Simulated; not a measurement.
**Single-point calculation, with input and output: Ti**

System: Ti (slab, 12 atoms in the cell).
Method: DFT PBE+D3(BJ), scalar-relativistic, plane waves, PAW, no spin polarisation.

The structure derives from an entry of the Crystallography Open Database. It belongs to a series of runs on one base structure; here: the slab at its places in the relaxed adsorbed structure. Figures and captions count atoms from 1; the log counts them from 0 in places.

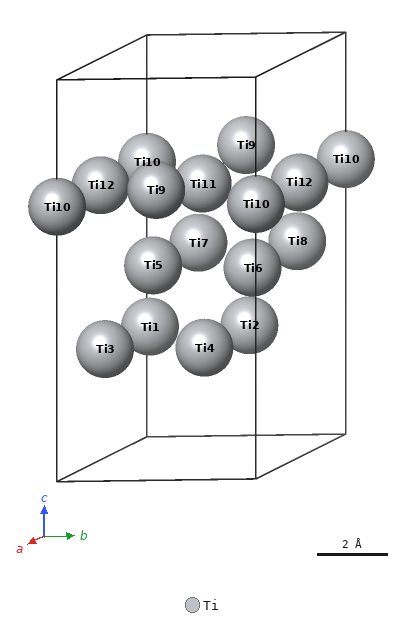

Fig. 1: The structure as given in the input (spheres-only view of the cell of the calculation, with the vacuum cut short, seen slightly off an axis; atoms are numbered from 1 in the order of the input).

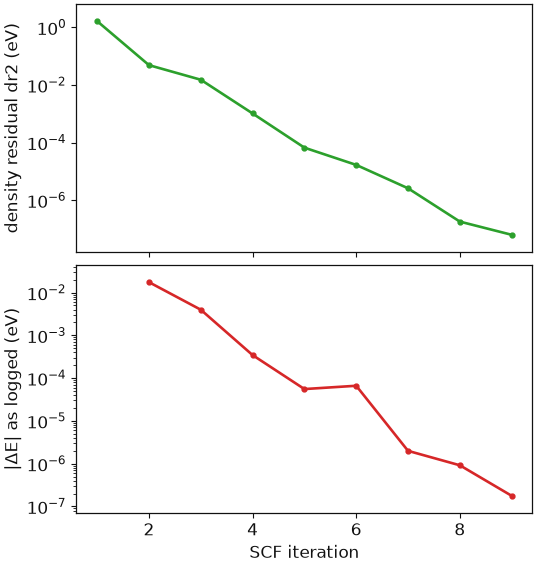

Fig. 2: Convergence of the self-consistent field: density residual dr2 and size of the energy change against the SCF iteration. The residual falls at every step.

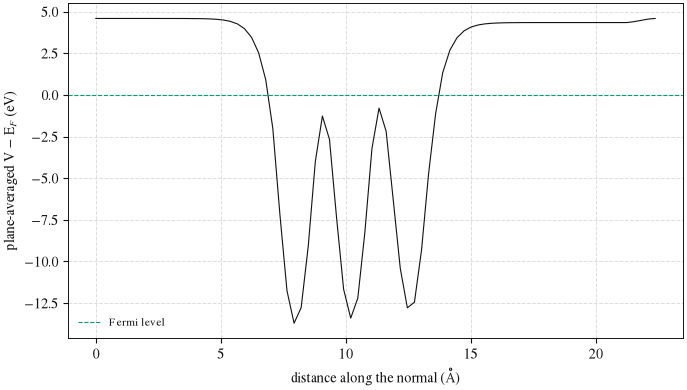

Fig. 3: Plane average of the electrostatic potential energy of an electron across the cell, from the Fermi level. The vacuum level lies 4.34 eV above the Fermi level on the upper side and 4.59 eV on the lower.

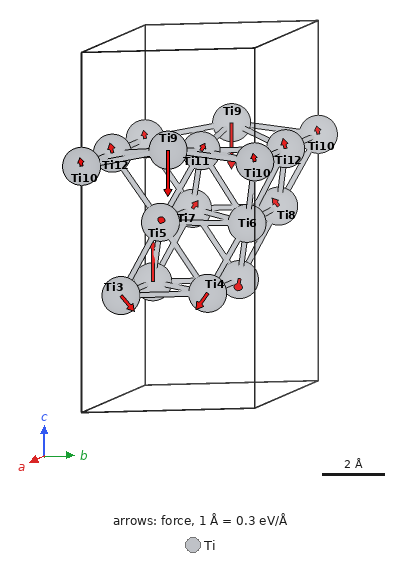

Fig. 4: Forces on the atoms as red arrows (ball-and-stick view of the cell of the calculation, with the vacuum cut short, seen slightly off an axis; atoms are numbered from 1 in the order of the input); the smallest are left out. The largest act on Ti9 (0.47 eV/Å); Ti1 (0.41 eV/Å); Ti2, Ti4 (0.22 eV/Å); Ti3 (0.21 eV/Å). The geometry is not a stationary point of this energy.

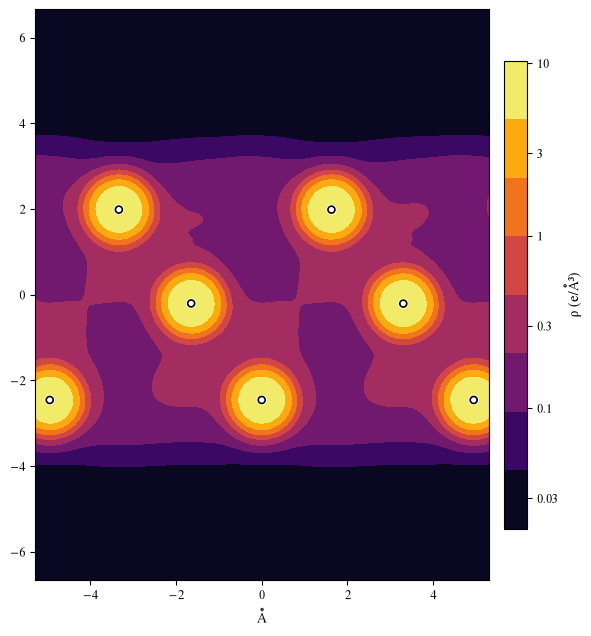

Fig. 5: Valence electron density on the (110) plane of the calculation cell, a cut from vacuum to vacuum. Circles mark the nuclei in the plane (Ti). The section cuts through Ti sites. Ti–Ti (2.76 Å): the density is about 0.22 e/Å³ at the midpoint. Ti–Ti (2.79 Å): ρ at the midpoint is about 0.23 e/Å³. The density dies away to nearly zero in the vacuum. The fields are those of the smooth PAW valence density.

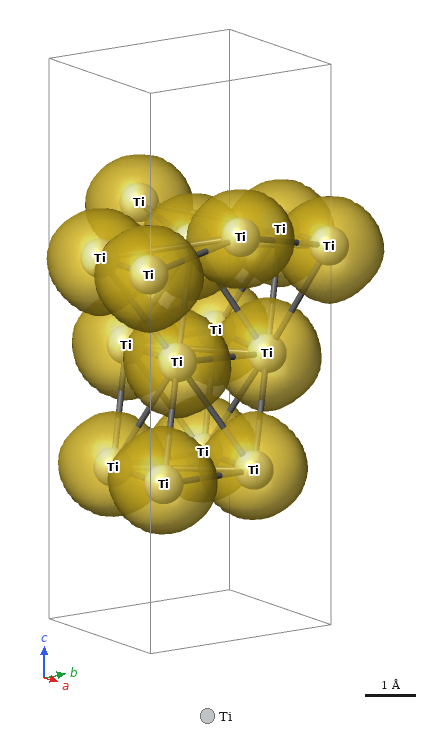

Fig. 6: Isosurface of the valence charge density (pseudo) at 0.3 e/Å³ (yellow), seen slightly off an axis. Sticks mark near contacts. At this value the density breaks into separate islands; it holds about 80 % of the electrons treated as valence (semicore included). It is pinched off along the Ti–Ti (2.70 Å), Ti–Ti (2.75 Å), Ti–Ti (2.80 Å) and Ti–Ti (2.84 Å) contacts. On the grid the lowest density along these lines, outside the cores, is 0.25 e/Å³ (Ti–Ti, 2.70 Å), 0.22 e/Å³ (Ti–Ti, 2.75 Å), 0.22 e/Å³ (Ti–Ti, 2.80 Å) and 0.2 e/Å³ (Ti–Ti, 2.84 Å).

The input and output of the run follow.

Input:
```yaml
crystal:
  lattice:
    - [5.7102790045, 0.0, 0.0]
    - [-2.8551395022, 4.9452466806, 0.0]
    - [0.0, 0.0, 22.6624232833]
  atoms:
    - { symbol: Ti, position: [0.3333333333, 0.1666666667, 0.3530072623] }
    - { symbol: Ti, position: [0.3333333333, 0.6666666667, 0.3530072623] }
    - { symbol: Ti, position: [0.8333333333, 0.1666666667, 0.3530072623] }
    - { symbol: Ti, position: [0.8333333333, 0.6666666667, 0.3530072623] }
    - { symbol: Ti, position: [0.6692270538, 0.3346403933, 0.4522052099] }
    - { symbol: Ti, position: [0.6663417359, 0.8330332414, 0.4473262419] }
    - { symbol: Ti, position: [0.1652466597, 0.334534687, 0.4523035846] }
    - { symbol: Ti, position: [0.1656365289, 0.8317005153, 0.4523974771] }
    - { symbol: Ti, position: [-0.0005349469, 0.499304309, 0.569660627] }
    - { symbol: Ti, position: [-0.0106364676, -0.0035320262, 0.5489514165] }
    - { symbol: Ti, position: [0.5049375925, 0.5093108187, 0.5489642472] }
    - { symbol: Ti, position: [0.5066640111, -0.0029024388, 0.5487295089] }
basis:
  ecutwfc: 420
kpoints:
  mp_grid: { grid: [4, 4, 1] }
hamiltonian:
  xc: pbe
  dispersion: d3bj
scf:
  occupations: { method: gaussian, width: 0.1 }
output:
  forces: true
  eigenvalues: true
  write_density: true
  volumetric_format: npy
efield:
  axis: 3
  dipole_correction: true
  ramp_width: 0.04
```

Launched with:
```bash
dft run input.yaml --threads 4 --pin off --max-ram 10240MiB --backend cpu --events-out ev --progress --plain --runs-dir out
```

What the program printed:
```
Engine: dft, aarch64-unknown-linux-gnu
Pseudopotentials: kind: paw
Pseudopotential: Ti, paw, valence charge 12, recommended cutoff 420 eV (normal), Ti.paw
Functional definition: PBE
  parameter kappa = 0.804
  parameter beta = 0.06672455060314922
  exchange = pbe_x(kappa = kappa, mu = beta*pi^2/3)
  correlation = pbe_c(beta = beta)
Crystal: 12 atoms, lattice volume = 639.958 Å³
Basis set: ecut = 420 eV, 12639 PW (Γ), exchange–correlation on 80×80×320 points (8 copies of the dense FFT grid, shifted against one another)
Bands: 87, of which v1, the nominal top of the filled ones, is band 72 counted from 1 (71 counted from 0)
Symmetry: 1 space group operations
Space group: P1 (ITA 1), of the structure as read, at distance tolerance 8.6e-5 Å
k-points: 10 of 16 (time reversal used)
Non-local potential: Ti, projectors of the file, l = 0: 3, l = 1: 2, l = 2: 3, l = 3: 1
PAW form: soft (Blöchl's): semilocal exchange-correlation on the pseudo side does not see the compensation charge
PAW one-centre angular grid: Ti, 590 points (default); XC on 64 Gauss nodes
Initial density: superposition of atomic densities (neutral atoms: chi_scale 0, normalization atom), corrected by the library's trained network
Initial wavefunctions: pseudopotential atomic-orbital guess
Functional: x = pbe(κ = 0.804, μ = 0.2195149727645171), c = pbe(β = 0.06672455060314922)
SCF iter   1: F=—  HF=-29993.586826 eV  |F-HF|=—  |Δ(HF+E_count)|=         —  Δρ=6.00e-3  dr2=1.63e0  ethr=1.77e-3  p=0.035 e·Å  D=9.89e-3 V/Å  ΔV_dip=-0.22 eV  dr2_dipole=4.76e-1  V_vac-E_F(+/−)=4.04/4.26 eV  ⟨swp⟩=9.1  Hψ=4005  notcnv=0
efield: sawtooth ramp at fractional position 0.9413 (placed from the atoms, in the widest stretch of the axis that holds none; the zero of the levels goes with the place), width 0.0400; the density the first Hamiltonian is built on has a dipole p = 0.035 e·Å; the dipole correction subtracts the counter field D = 9.89e-3 V/Å, which shifts the + side's vacuum level by -0.22 eV against the − side's; the planar-averaged density in the ramp window peaks in size at 3.2e-5 e/Å³
preconditioner: auto → LDOS  [metal: Δε(μ)=0.040 eV  Ē_g=2.133 eV  σ=0.100 eV  W_gap=0.22  n_scr=92 (ndim 8)  ℏωp=10.2 eV  f_vac=0.604  D(μ)=22.55/eV (n_scr^D=162)  β→1.0]
SCF iter   2: F=—  HF=-29993.569353 eV  |F-HF|=—  |Δ(HF+E_count)|=   1.75e-2  Δρ=2.65e-3  dr2=4.85e-2  ethr=1.13e-3  p=0.027 e·Å  D=7.55e-3 V/Å  ΔV_dip=-0.17 eV  dr2_dipole=2.00e-3  V_vac-E_F(+/−)=4.34/4.51 eV  ⟨swp⟩=2.2  Hψ=1097  notcnv=0  defer=32
SCF iter   3: F=—  HF=-29993.565387 eV  |F-HF|=—  |Δ(HF+E_count)|=   3.97e-3  Δρ=8.70e-4  dr2=1.51e-2  ethr=3.37e-5  p=0.033 e·Å  D=9.38e-3 V/Å  ΔV_dip=-0.21 eV  dr2_dipole=2.22e-3  V_vac-E_F(+/−)=4.32/4.53 eV  ⟨swp⟩=3.2  Hψ=1713  notcnv=0  defer=32
SCF iter   4: F=—  HF=-29993.565042 eV  |F-HF|=—  |Δ(HF+E_count)|=   3.45e-4  Δρ=2.51e-4  dr2=1.02e-3  ethr=1.05e-5  p=0.035 e·Å  D=9.93e-3 V/Å  ΔV_dip=-0.23 eV  dr2_dipole=5.63e-5  V_vac-E_F(+/−)=4.34/4.56 eV  ⟨swp⟩=2.0  Hψ=934  notcnv=0  defer=32
SCF iter   5: F=—  HF=-29993.565097 eV  |F-HF|=—  |Δ(HF+E_count)|=   5.54e-5  Δρ=8.96e-5  dr2=6.63e-5  ethr=7.08e-7  p=0.036 e·Å  D=1.03e-2 V/Å  ΔV_dip=-0.23 eV  dr2_dipole=1.79e-7  V_vac-E_F(+/−)=4.34/4.57 eV  ⟨swp⟩=2.2  Hψ=1017  notcnv=0  defer=32
SCF iter   6: F=—  HF=-29993.565031 eV  |F-HF|=—  |Δ(HF+E_count)|=   6.62e-5  Δρ=3.78e-5  dr2=1.67e-5  ethr=4.60e-8  p=0.038 e·Å  D=1.07e-2 V/Å  ΔV_dip=-0.24 eV  dr2_dipole=6.95e-8  V_vac-E_F(+/−)=4.34/4.58 eV  ⟨swp⟩=2.7  Hψ=1535  notcnv=0  defer=18
SCF iter   7: F=—  HF=-29993.565033 eV  |F-HF|=—  |Δ(HF+E_count)|=   1.99e-6  Δρ=1.32e-5  dr2=2.58e-6  ethr=1.16e-8  p=0.038 e·Å  D=1.08e-2 V/Å  ΔV_dip=-0.25 eV  dr2_dipole=1.77e-7  V_vac-E_F(+/−)=4.34/4.59 eV  ⟨swp⟩=2.8  Hψ=1584  notcnv=0  defer=18
SCF iter   8: F=—  HF=-29993.565034 eV  |F-HF|=—  |Δ(HF+E_count)|=   9.15e-7  Δρ=4.31e-6  dr2=1.80e-7  ethr=1.79e-9  p=0.038 e·Å  D=1.09e-2 V/Å  ΔV_dip=-0.25 eV  dr2_dipole=6.31e-9  V_vac-E_F(+/−)=4.34/4.59 eV  ⟨swp⟩=2.0  Hψ=1095  notcnv=0  defer=18
SCF iter   9: F=-29993.565034 eV  HF=-29993.565034 eV  |F-HF|=1.19e-8  |Δ(HF+E_count)|=   1.77e-7  Δρ=1.80e-6  dr2=6.27e-8  ethr=6.94e-11  p=0.039 e·Å  D=1.09e-2 V/Å  ΔV_dip=-0.25 eV  dr2_dipole=3.05e-9  V_vac-E_F(+/−)=4.34/4.59 eV  ⟨swp⟩=15.1  Hψ=3795  notcnv=0
SCF 1 converged in 9 iterations: F = -29993.565034 eV  dr2 = 6.27e-8
  greatest PAW one-centre occupation: 0.999 electrons in one spin orbital (limit 2), on the Ti atom at site 5 (counted from 0), in its partial waves of l = 0
SCF converged after 9 iterations
Free energy (F): -29993.565034 eV
Harris-Foulkes:  -29993.565034 eV  (|F-HF|=1.19e-8)
Internal energy: -29993.451862 eV  (E = F + TS)
E sigma→0 (E₀):  -29993.508448 eV
Entropy (-TS):   -0.113172 eV (-9.431 meV/atom)
Fermi energy:    1.449807 eV
Dipole field:    D = 0.010850 V/Å  (p = 0.038374 e·Å, saw-weighted, corrected)
Work function:   Φ+ = 4.3432 eV   Φ− = 4.5891 eV
Levels:          The Fermi level and band energies are counted from a zero that moves with the ramp; work functions are not
--- Per-component energies (eV) ---
  E_band       = -3588.510487
  E_kinetic    = 3276.096312
  E_local      = -135538.988948  (includes V_loc(G=0)·N_el)
  E_nonlocal   = 107.205302
  E_hartree    = 66042.175716
  E_xc         = -1165.247128
  E_vxc        = -1457.344915  (∫ρ·V_xc dr)
  E_paw        = -12576.748182  (= ΣΔE_a)
  E_vpaw       = -2060.152779  (= ΣTr[D̂ρ^β])
  E_aug_tail   = 0.001492  (compensation charges beyond the density's cutoff)
  E_efield     = 0.000208  (sawtooth field / dipole correction)
  E_vefield    = 0.305642  (∫n·V_field dr)
  E_ewald      = 49867.174412
  E_disp       = -5.121046  (pairwise vdW)
  E_smearing   = -0.113172  (= −TS)
  E_closure    = -0.000000  (closes the sum)
  Σ components = -29993.565034   (vs F -29993.565034, Δ=0.00e0)
--- Forces (eV/Å), atoms counted from 1 ---
  atom   1  Ti    -0.00196971     0.00125117     0.41324574
  atom   2  Ti    -0.14302556    -0.07555018    -0.14461976
  atom   3  Ti     0.00270530     0.14776486    -0.15488307
  atom   4  Ti     0.13980788    -0.07152846    -0.15052538
  atom   5  Ti     0.05816214     0.04382082     0.07039458
  atom   6  Ti     0.00206342    -0.00032549    -0.00107918
  atom   7  Ti    -0.05623155     0.03887003     0.07634249
  atom   8  Ti    -0.00297171    -0.07505324     0.08032684
  atom   9  Ti    -0.00330539    -0.00317397    -0.46913636
  atom  10  Ti     0.00445805    -0.01806392     0.09037087
  atom  11  Ti    -0.00652458     0.03871011     0.08146899
  atom  12  Ti     0.00683480    -0.02671654     0.10829723
  max |Σ_I F_I| component: 2.03e-4 eV/Å
--- Band table (eV; the first three rows and the last of 10) ---
  k-point 0: bands = ["-55.5358", "-55.2882", "-55.2148", "-55.1895", "-55.1640", "-55.1631", "-55.1346", "-55.1284", "-55.0098", "-54.9402", "-54.9361", "-54.8243", "-31.9248", "-31.9179", "-31.9168", "-31.8715", "-31.8442", "-31.8442", "-31.7979", "-31.7686", "-31.7181", "-31.7176", "-31.6952", "-31.5211", "-31.4829", "-31.4826", "-31.4561", "-31.4538", "-31.4017", "-31.3612", "-31.3605", "-31.3584", "-31.3215", "-31.3109", "-31.3099", "-31.2101", "-31.2092", "-31.1974", "-31.1920", "-31.1513", "-31.1449", "-31.1411", "-31.0736", "-31.0569", "-31.0537", "-31.0132", "-30.9140", "-30.9130", "-4.1835", "-2.8013", "-1.5848", "-1.1491", "-1.0535", "-1.0503", "-0.9119", "-0.8564", "-0.8557", "-0.4695", "-0.3637", "-0.3621", "-0.2081", "-0.2050", "-0.1511", "0.5494", "0.5815", "0.5838", "1.2370", "1.3625", "1.7249", "1.7958", "1.7993", "1.8843", "2.0270", "2.0332", "2.1719", "2.1727", "2.2405", "2.2758", "2.3327", "2.3352", "2.3635", "2.3749", "2.3765", "2.4439", "2.4468", "2.6798", "2.6886"]
  k-point 1: bands = ["-55.5343", "-55.2726", "-55.2062", "-55.1967", "-55.1716", "-55.1640", "-55.1453", "-55.1284", "-54.9993", "-54.9486", "-54.9361", "-54.8263", "-31.9289", "-31.8842", "-31.8538", "-31.8156", "-31.8002", "-31.7756", "-31.7573", "-31.7205", "-31.6810", "-31.6783", "-31.6628", "-31.5498", "-31.5128", "-31.5039", "-31.4837", "-31.4515", "-31.4213", "-31.4020", "-31.3788", "-31.3628", "-31.3340", "-31.3074", "-31.3032", "-31.2875", "-31.2686", "-31.2310", "-31.2067", "-31.1469", "-31.1365", "-31.1263", "-31.1056", "-31.1007", "-31.0447", "-31.0028", "-30.9829", "-30.9297", "-3.7313", "-2.3746", "-1.3895", "-1.1874", "-0.9626", "-0.8785", "-0.8474", "-0.6639", "-0.6349", "-0.2072", "-0.1094", "-0.0400", "0.0158", "0.0486", "0.0540", "0.5921", "0.6555", "0.6573", "1.1193", "1.2703", "1.4755", "1.5245", "1.5526", "1.6207", "1.8003", "1.8273", "1.8706", "1.9368", "1.9904", "2.0256", "2.0686", "2.1406", "2.2431", "2.3335", "2.3594", "2.4243", "2.4760", "2.5108", "2.5306"]
  k-point 2: bands = ["-55.5328", "-55.2439", "-55.2215", "-55.1911", "-55.1765", "-55.1641", "-55.1616", "-55.1285", "-54.9807", "-54.9654", "-54.9361", "-54.8282", "-31.9261", "-31.8454", "-31.7629", "-31.7530", "-31.7391", "-31.7076", "-31.6923", "-31.6747", "-31.6327", "-31.6284", "-31.5835", "-31.5560", "-31.5552", "-31.5325", "-31.5116", "-31.5008", "-31.4720", "-31.4515", "-31.4479", "-31.4095", "-31.3931", "-31.3415", "-31.2900", "-31.2778", "-31.2439", "-31.2329", "-31.2165", "-31.1915", "-31.1890", "-31.1481", "-31.1145", "-31.1067", "-31.0700", "-31.0258", "-30.9965", "-30.9505", "-2.5714", "-2.5622", "-1.4014", "-1.3850", "-0.6002", "-0.5744", "-0.3812", "-0.3688", "-0.3274", "-0.2818", "0.2848", "0.3712", "0.4198", "0.4863", "0.5099", "0.6354", "0.8198", "0.8714", "0.9163", "0.9347", "0.9797", "1.0181", "1.1567", "1.2400", "1.3202", "1.3423", "1.4402", "1.4632", "1.5420", "1.5880", "1.7091", "1.8814", "1.9231", "2.1414", "2.1510", "2.3073", "2.3827", "2.5705", "2.6411"]
  k-point 9: bands = ["-55.5328", "-55.2441", "-55.2211", "-55.1944", "-55.1773", "-55.1636", "-55.1537", "-55.1332", "-54.9823", "-54.9617", "-54.9382", "-54.8281", "-31.9261", "-31.8446", "-31.7636", "-31.7520", "-31.7394", "-31.7084", "-31.6924", "-31.6769", "-31.6334", "-31.6287", "-31.5830", "-31.5556", "-31.5540", "-31.5321", "-31.5140", "-31.5009", "-31.4705", "-31.4524", "-31.4499", "-31.4030", "-31.3893", "-31.3418", "-31.2904", "-31.2780", "-31.2445", "-31.2305", "-31.2214", "-31.1939", "-31.1881", "-31.1440", "-31.1182", "-31.1070", "-31.0698", "-31.0275", "-30.9964", "-30.9491", "-2.5712", "-2.5624", "-1.4017", "-1.3849", "-0.6006", "-0.5738", "-0.3809", "-0.3671", "-0.3286", "-0.2798", "0.2868", "0.3717", "0.4158", "0.4843", "0.5094", "0.6324", "0.8204", "0.8726", "0.9137", "0.9395", "0.9865", "1.0201", "1.1553", "1.2412", "1.3200", "1.3436", "1.4267", "1.4607", "1.5395", "1.5923", "1.7007", "1.8959", "1.9408", "2.1409", "2.1505", "2.3034", "2.3769", "2.5693", "2.6387"]
```

Results in brief:

```json
{"quantity": "outcome", "value": "converged"}
{"quantity": "electrons treated", "value": "144"}
{"quantity": "free energy", "value": "−29993.5650 eV"}
{"quantity": "work function, top face", "value": "4.34 eV"}
{"quantity": "work function, bottom face", "value": "4.59 eV"}
{"quantity": "Fermi energy", "value": "1.450 eV"}
{"quantity": "gap on the k-point mesh", "value": "none (metallic)"}
{"quantity": "work function (upper face)", "value": "4.34 eV"}
{"quantity": "largest force (length of the vector)", "value": "0.469 eV/Å"}
{"quantity": "hardware", "value": "4 threads of Arm Neoverse V1, 24 GiB of memory available, shared host"}
{"quantity": "wall time", "value": "16 s (CPU time 62 s)"}
{"quantity": "peak memory", "value": "1.4 GiB"}
```
